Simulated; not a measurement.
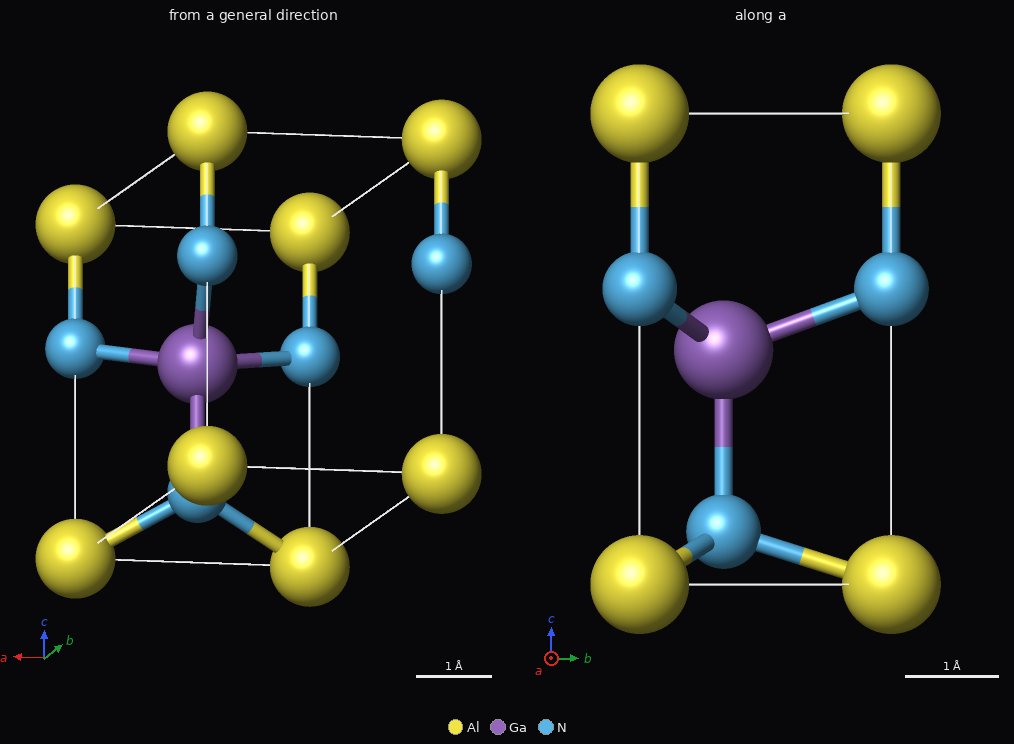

Crystal structure, ball-and-stick style, seen from a general direction and along the a axis. Atoms at the boundary of the conventional unit cell (the box) are drawn once for each face, edge or corner they touch.

### Count the atoms and give the formula.

AlGaN2. The cell holds 1 Al, 1 Ga, 2 N, counting shared atoms by their share.

### What lattice type does the structure have?

Primitive hexagonal lattice; the crystal system is trigonal.

### What space-group symmetry does the structure have?

P3m1 (No. 156), with Al on 1a, Ga on 1c, N on 1c and N on 1a.

### How many neighbours does Ga have, and of what kind?

Each Ga has four N in a tetrahedral arrangement at about 1.9 Å.

### What is the topology of the bonding, in broad terms?

The bonds build a three-dimensional framework.

The structure was taken from a structure listed in the Materials Project. The final geometry of a relaxation with the program, DFT r2SCAN, scalar-relativistic, plane waves, PAW is shown.

The r2SCAN cell relaxation behind this (4 atoms in its input) took 2.1 min (wall time) on one thread of Intel Xeon Platinum 8488C (Sapphire Rapids), with a peak memory of 0.61 GiB. The host was shared, so the time is rough. The program was a development build.
